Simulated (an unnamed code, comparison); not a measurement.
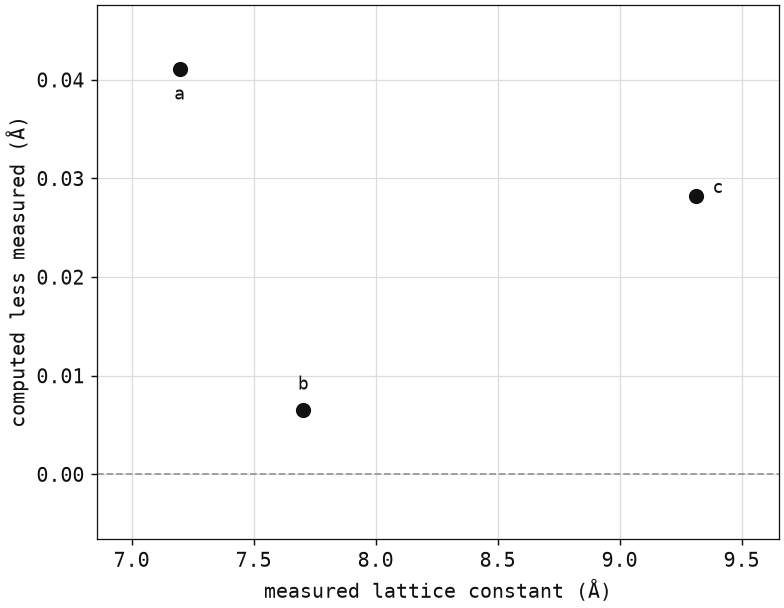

The picture above shows the comparison of calculated and measured values of the lattice constant for NaAlP₂O₇ (monoclinic pyrophosphate), space group P2_1/c (No. 14). The deviations are plotted against the measured values.

How it was computed, with the unnamed code: density functional and related methods for the ideal system with static nuclei, beside a published experiment.

```tsv
setting	value
method	PBEsol
wave cutoff	420 eV
k mesh	4x4x4
```

The measurement: powder XRD, Rietveld; powder.

Question: How well does the calculation follow the measurement?

Answer: The mean deviation, computed less measured, is 0.025 Å and the mean absolute deviation 0.025 Å; every computed value is too high.

Question: Which value is missed most?

Answer: The largest miss is that of a: 7.238 computed against 7.197 Å measured.

Note: about the measurement of a: mixed-phase sample, about 85 wt% of this phase, with AlPO4 and Al2O3; same cell length in the same P2_1/c setting; measured on a mixed-phase powder, presumably at room temperature, against static nuclei; about the measurement of b: mixed-phase sample, about 85 wt% of this phase, with AlPO4 and Al2O3; same cell length in the same P2_1/c setting; measured on a mixed-phase powder, presumably at room temperature, against static nuclei; about the measurement of c: mixed-phase sample, about 85 wt% of this phase, with AlPO4 and Al2O3; same cell length in the same P2_1/c setting; measured on a mixed-phase powder, presumably at room temperature, against static nuclei.

Notes kept with the whole set of runs made for this paper; some concern runs or levels that aren't shown here:
- Plain PBE (with or without D3, U or spin-orbit coupling) is not among the levels shown.
- r2SCAN is not among the levels shown.

The computed values:

| value | computed lattice constant (Å) | measured |
| --- | --- | --- |
| a | 7.238 | 7.197 |
| b | 7.711 | 7.704 |
| c | 9.342 | 9.314 |

Timing: 5 of the runs behind this (unnamed code; inputs of 44 atoms) needed 32 s to 12 min of wall time each (median 4.6 min), on 8 threads of Intel Xeon at 2.7 GHz. Among them: PBEsol single point, 37 s; PBEsol cell relaxation, 12 min. Launch command: `dft run input.yaml --threads 8 --pin off --max-ram 22528MiB --backend cpu --events-out ev --progress --plain --runs-dir out`. Each time covers all that its run computed. The hosts were shared with other jobs. The unnamed code was a development build.
